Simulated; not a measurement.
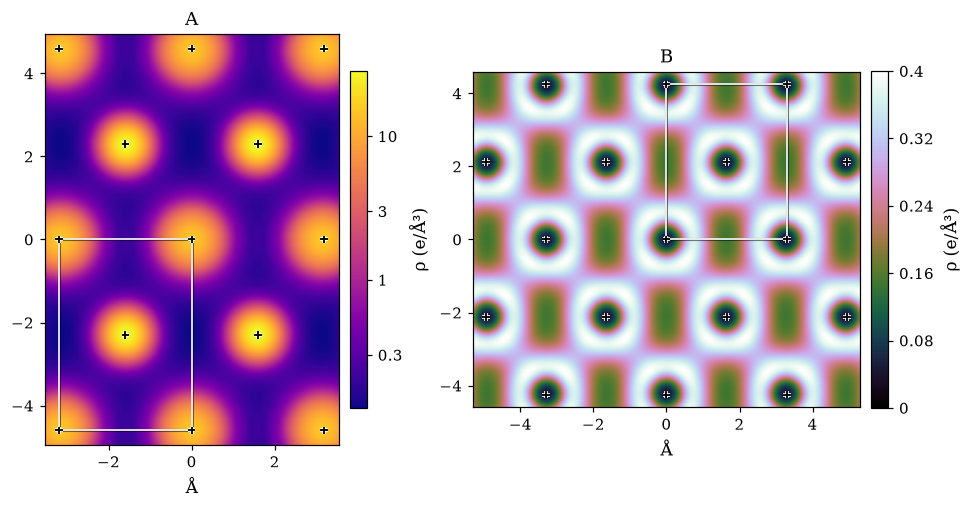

The valence electron density of 2 systems, each on a plane through atoms (crosses mark nuclei in the plane).

Computed with Kohn-Sham DFT of a periodic cell, PBEsol, built-in PAW.

System 1: MnAu, the (011̄) plane of the conventional cell. Space group P4/mmm; a cell that goes back to a database of computed crystals (as listed there, or changed since), not necessarily the ambient phase; computed pressure about −8 GPa in this cell; spin-polarised.

```
Au Mn
1.0
     3.18872    0.00000    0.00000
     0.00000    3.18872    0.00000
     0.00000    0.00000    3.30986
Au Mn
1 1
Direct
  0.00000 0.00000 0.00000
  0.50000 0.50000 0.50000
```

System 2: Si, the (011̄) plane of the conventional cell. Space group I4/mmm; a cell that goes back to a database of computed crystals (as listed there, or changed since), not necessarily the ambient phase; computed pressure about −3 GPa in this cell.

Which map belongs to which system?

Answer. Panel A is system 1, MnAu: the plane holds Au and Mn. Mn–Au (2.80 Å): ρ is about 0.28 e/Å³ halfway. Panel B is system 2, Si: the plane holds Si. Si–Si (2.69 Å): ρ is about 0.3 e/Å³ halfway.

Timing: of two timed runs behind this (PBEsol single point), the shorter took 5.7 s of wall time and the longer 17 s, on 2 threads of Intel Xeon at 2.5 GHz (Skylake/Cascade Lake). Launch command: `dft run input.yaml --threads 2 --pin off --max-ram 5632MiB --backend cpu --events-out ev --progress --plain --runs-dir out`. The hosts were shared, and the program was a development build.
